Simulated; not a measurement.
## Two runs on TiAl$_{3}$

System: TiAl$_{3}$ (Pm-3m, 4 atoms in the cell).
Method of run A: DFT PBE, scalar-relativistic, plane waves, PAW, no spin polarisation.

The structure comes from a database or a generator, so it may or may not be a known phase. Text and figures count atoms from 1; the logs count them from 0 in places.

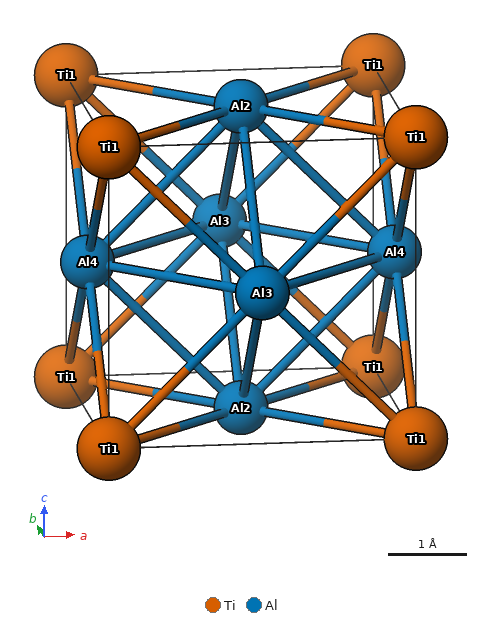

Figure 1. The input geometry (ball-and-stick view of the cell of the calculation, seen at an oblique angle; atoms are numbered from 1 in the order of the input).

**Input file, run A**
```yaml
crystal:
  lattice:
    - [3.9799891745, 0.0, 0.0]
    - [0.0, 3.9799891745, 0.0]
    - [0.0, 0.0, 3.9799891745]
  atoms:
    - { symbol: Ti, position: [0.0, 0.0, 0.0] }
    - { symbol: Al, position: [0.5, 0.5, 0.0] }
    - { symbol: Al, position: [0.5, 0.0, 0.5] }
    - { symbol: Al, position: [0.0, 0.5, 0.5] }
basis:
  ecutwfc: 420
kpoints:
  mp_grid: { grid: [12, 12, 12] }
  band_path:
    path:
      - [[0.0, 0.0, 0.0], [0.0, 0.5, 0.0], [0.5, 0.5, 0.0], [0.0, 0.0, 0.0], [0.5, 0.5, 0.5], [0.0, 0.5, 0.0]]
      - [[0.5, 0.5, 0.5], [0.5, 0.5, 0.0]]
    npoints: 14
hamiltonian:
  xc: pbe
scf:
  occupations: { method: gaussian, width: 0.1 }
  n_extra_bands: 10
output:
  forces: true
  stress: true
  eigenvalues: true
  populations: true
  dos: { projected: true, de: 0.02, nscf_kmesh: { grid: [15, 15, 15] } }
  bader: true
  write_density: true
  write_potential: true
  elf: true
  volumetric_format: npy
```

Launched with:
```bash
dft run input.yaml --threads 1 --pin off --max-ram 2560MiB --backend cpu --events-out ev --progress --plain --runs-dir out
```

Hardware: 1 thread of Intel Xeon @ 2.70GHz, 189 GiB of memory available, shared host.

**Output, shortened to warnings, some set-up lines, iterations and results (run A)**
```
Basis set: ecut = 420 eV, 1237 PW (Γ), exchange–correlation on 54×54×54 points (8 copies of the dense FFT grid, shifted against one another)
Symmetry: 48 space group operations
k-points: 84 of 1728
Initial density: superposition of atomic densities (neutral atoms: chi_scale 0, normalization atom), corrected by the library's trained network
[...]
SCF iter   1: F=—  HF=-4113.653277 eV  |F-HF|=—  |Δ(HF+E_count)|=         —  Δρ=2.46e-3  dr2=8.36e-3  ethr=1.77e-3  ⟨swp⟩=5.9  Hψ=9784  notcnv=0  defer=8
SCF iter   2: F=—  HF=-4113.652543 eV  |F-HF|=—  |Δ(HF+E_count)|=   7.34e-4  Δρ=1.26e-3  dr2=2.11e-3  ethr=3.98e-5  ⟨swp⟩=1.0  Hψ=2436  notcnv=0  defer=22
SCF iter   3: F=—  HF=-4113.652317 eV  |F-HF|=—  |Δ(HF+E_count)|=   2.26e-4  Δρ=3.11e-4  dr2=1.28e-4  ethr=1.00e-5  ⟨swp⟩=1.0  Hψ=1504  notcnv=0  defer=22
SCF iter   4: F=—  HF=-4113.652298 eV  |F-HF|=—  |Δ(HF+E_count)|=   1.92e-5  Δρ=6.62e-5  dr2=3.68e-6  ethr=6.07e-7  ⟨swp⟩=1.1  Hψ=1507  notcnv=0  defer=22
SCF iter   5: F=—  HF=-4113.652440 eV  |F-HF|=—  |Δ(HF+E_count)|=   1.42e-4  Δρ=1.23e-5  dr2=1.17e-7  ethr=1.75e-8  ⟨swp⟩=2.1  Hψ=1911  notcnv=0  defer=22
SCF iter   6: F=-4113.652439 eV  HF=-4113.652439 eV  |F-HF|=1.92e-8  |Δ(HF+E_count)|=   1.26e-8  Δρ=4.43e-6  dr2=2.18e-8  ethr=4.76e-10  ⟨swp⟩=9.7  Hψ=9030  notcnv=0
SCF 1 converged in 6 iterations: F = -4113.652439 eV  dr2 = 2.18e-8
NSCF: frozen V_eff on 86 k-points
NSCF: frozen V_eff on 120 k-points
SCF converged after 6 iterations
Free energy (F): -4113.652439 eV
Harris-Foulkes:  -4113.652439 eV  (|F-HF|=1.92e-8)
Internal energy: -4113.638502 eV  (E = F + TS)
E sigma→0 (E₀):  -4113.645471 eV
Entropy (-TS):   -0.013938 eV (-3.484 meV/atom)
Fermi energy:    10.270737 eV
--- Per-component energies (eV) ---
  E_band       = -150.641244
  E_kinetic    = 344.514888
  E_local      = -1193.270105  (includes V_loc(G=0)·N_el)
  E_nonlocal   = 40.428339
  E_hartree    = 525.996358
  E_xc         = -218.131119
  E_vxc        = -210.775662  (∫ρ·V_xc dr)
  E_paw        = -2450.965623  (= ΣΔE_a)
  E_vpaw       = -183.537818  (= ΣTr[D̂ρ^β])
  E_aug_tail   = 0.000120  (compensation charges beyond the density's cutoff)
  E_ewald      = -1162.211360
  E_smearing   = -0.013938  (= −TS)
  E_closure    = -0.000000  (closes the sum)
  Σ components = -4113.652439   (vs F -4113.652439, Δ=0.00e0)
--- Forces (eV/Å), atoms counted from 1 ---
  atom   1  Ti    -0.00000000     0.00000000     0.00000000
  atom   2  Al     0.00000000    -0.00000000    -0.00000000
  atom   3  Al     0.00000000    -0.00000000    -0.00000000
  atom   4  Al     0.00000000    -0.00000000     0.00000000
  max |Σ_I F_I| component: 1.77e-30 eV/Å
--- Stress (GPa, compression-positive) ---
       -0.003528      -0.000000       0.000000
        0.000000      -0.003528      -0.000000
        0.000000       0.000000      -0.003528
  P = ⅓ Tr σ = -0.0035 GPa (-0.035 kbar)
--- Löwdin populations: 4 sites ---
  site symbol       q [e]
     0     Ti     11.5348
     1     Al      3.1063
     2     Al      3.1063
     3     Al      3.1063
  spilling = 0.006963 (of n_electrons = 21.000000)
--- Bader charges: 4 sites ---
  site symbol  charge [e]  shift [e]
     0     Ti      0.7881     0.0000
     1     Al     -0.2627     0.0000
     2     Al     -0.2627     0.0000
     3     Al     -0.2627     0.0000
  estimated error of the sums over rays = 3.4e-4 e
```

For run B the input was changed thus:
```diff
-  ecutwfc: 420
+  ecutwfc: 500
-  xc: pbe
+  xc: r2scan
```

What does this change do to the results?

The total energies belong to different methods, so their difference says nothing on which is more stable or more accurate. The pressure goes from 0.00 to −2.04 GPa. The functional changes from PBE to r2SCAN. The SCF takes 7 iterations against 6. The plane waves at Γ go from 1237 to 1575. On the same kind of shared host run B took about 1.6 times as long.

**Output, shortened to warnings, some set-up lines, iterations and results (run B)**
```
Basis set: ecut = 500 eV, 1575 PW (Γ), exchange–correlation on 120×120×120 points (64 copies of the dense FFT grid, shifted against one another)
Symmetry: 48 space group operations
k-points: 84 of 1728
Initial density: superposition of atomic densities (neutral atoms: chi_scale 0, normalization atom), corrected by the library's trained network
[...]
SCF iter   1: F=—  HF=-4127.196366 eV  |F-HF|=—  |Δ(HF+E_count)|=         —  Δρ=9.42e-3  dr2=5.74e-2  dr2_τ=2.95e-2  ethr=1.77e-3  ⟨swp⟩=5.8  Hψ=9908  notcnv=0  defer=11
SCF iter   2: F=—  HF=-4127.249751 eV  |F-HF|=—  |Δ(HF+E_count)|=   5.34e-2  Δρ=4.54e-3  dr2=1.92e-2  dr2_τ=1.93e-3  ethr=2.73e-4  ⟨swp⟩=2.0  Hψ=3833  notcnv=0  defer=282
SCF iter   3: F=—  HF=-4127.248366 eV  |F-HF|=—  |Δ(HF+E_count)|=   1.38e-3  Δρ=2.33e-3  dr2=3.17e-3  dr2_τ=6.74e-5  ethr=9.16e-5  ⟨swp⟩=2.0  Hψ=2022  notcnv=0  defer=282
SCF iter   4: F=—  HF=-4127.248116 eV  |F-HF|=—  |Δ(HF+E_count)|=   2.50e-4  Δρ=2.91e-4  dr2=4.43e-5  dr2_τ=4.67e-6  ethr=1.51e-5  ⟨swp⟩=2.3  Hψ=2291  notcnv=0  defer=282
SCF iter   5: F=—  HF=-4127.248155 eV  |F-HF|=—  |Δ(HF+E_count)|=   3.84e-5  Δρ=1.07e-4  dr2=8.51e-6  dr2_τ=4.02e-7  ethr=2.11e-7  ⟨swp⟩=2.1  Hψ=1972  notcnv=0  defer=282
SCF iter   6: F=—  HF=-4127.248155 eV  |F-HF|=—  |Δ(HF+E_count)|=   1.18e-8  Δρ=2.07e-5  dr2=4.96e-7  dr2_τ=1.07e-8  ethr=4.05e-8  ⟨swp⟩=2.1  Hψ=1912  notcnv=0  defer=282
SCF iter   7: F=-4127.248155 eV  HF=-4127.248155 eV  |F-HF|=7.67e-9  |Δ(HF+E_count)|=   1.17e-8  Δρ=5.68e-6  dr2=2.55e-8  dr2_τ=9.81e-10  ethr=4.76e-10  ⟨swp⟩=11.2  Hψ=10333  …
SCF 1 converged in 7 iterations: F = -4127.248155 eV  dr2 = 2.55e-8
NSCF: frozen V_eff on 86 k-points
NSCF: frozen V_eff on 120 k-points
SCF converged after 7 iterations
Free energy (F): -4127.248155 eV
Harris-Foulkes:  -4127.248155 eV  (|F-HF|=7.67e-9)
Internal energy: -4127.235569 eV  (E = F + TS)
E sigma→0 (E₀):  -4127.241862 eV
Entropy (-TS):   -0.012585 eV (-3.146 meV/atom)
Fermi energy:    10.312999 eV
--- Per-component energies (eV) ---
  E_band       = -166.294881
  E_kinetic    = 345.276137
  E_local      = -1189.623086  (includes V_loc(G=0)·N_el)
  E_nonlocal   = 37.827006
  E_hartree    = 523.834922
  E_xc         = -204.517857
  E_vxc        = -228.070273  (∫ρ·V_xc dr)
  E_paw        = -2477.387638  (= ΣΔE_a)
  E_vpaw       = -192.122724  (= ΣTr[D̂ρ^β])
  E_aug_tail   = 0.000086  (compensation charges beyond the density's cutoff)
  E_vtau       = 12.753531  (kinetic-family band-sum trace: ∫τ·v_τ [+ j·A + Jᵃ·Aᵃ] dr)
  E_ewald      = -1162.211360
  E_core_change = -0.433781  (= ΣΔE_core)
  E_smearing   = -0.012585  (= −TS)
  E_closure    = 0.000000  (closes the sum)
  Σ components = -4127.248155   (vs F -4127.248155, Δ=0.00e0)
--- Forces (eV/Å), atoms counted from 1 ---
  atom   1  Ti    -0.00000000     0.00000000     0.00000000
  atom   2  Al    -0.00000000    -0.00000000    -0.00000000
  atom   3  Al     0.00000000    -0.00000000    -0.00000000
  atom   4  Al     0.00000000     0.00000000    -0.00000000
  max |Σ_I F_I| component: 1.08e-30 eV/Å
--- Stress (GPa, compression-positive) ---
       -2.035531       0.000000       0.000000
        0.000000      -2.035531       0.000000
        0.000000       0.000000      -2.035531
  P = ⅓ Tr σ = -2.0355 GPa (-20.355 kbar)
--- Löwdin populations: 4 sites ---
  site symbol       q [e]
     0     Ti     11.4995
     1     Al      3.1118
     2     Al      3.1118
     3     Al      3.1118
  spilling = 0.007855 (of n_electrons = 21.000000)
--- Bader charges: 4 sites ---
  site symbol  charge [e]  shift [e]
     0     Ti      0.8785     0.0000
     1     Al     -0.2929     0.0000
     2     Al     -0.2928     0.0000
     3     Al     -0.2928     0.0000
  estimated error of the sums over rays = 2.7e-4 e
```

**The two runs side by side**

| quantity | run A | run B |
| --- | --- | --- |
| outcome | converged | converged |
| free energy per atom (eV) | −1028.4131 | −1031.8120 |
| energy per atom, smearing taken to zero (eV) | −1028.4114 | −1031.8105 |
| gap on the mesh (eV) | 0.00 | 0.00 |
| pressure (GPa) | 0.00 | −2.04 |
| largest force (eV/Å) | 0.000 | 0.000 |
| SCF iterations | 6 | 7 |
| irreducible k-points | 84 | 84 |
| plane waves at Γ | 1237 | 1575 |
| wall time (shared host) | 29 s | 46 s |
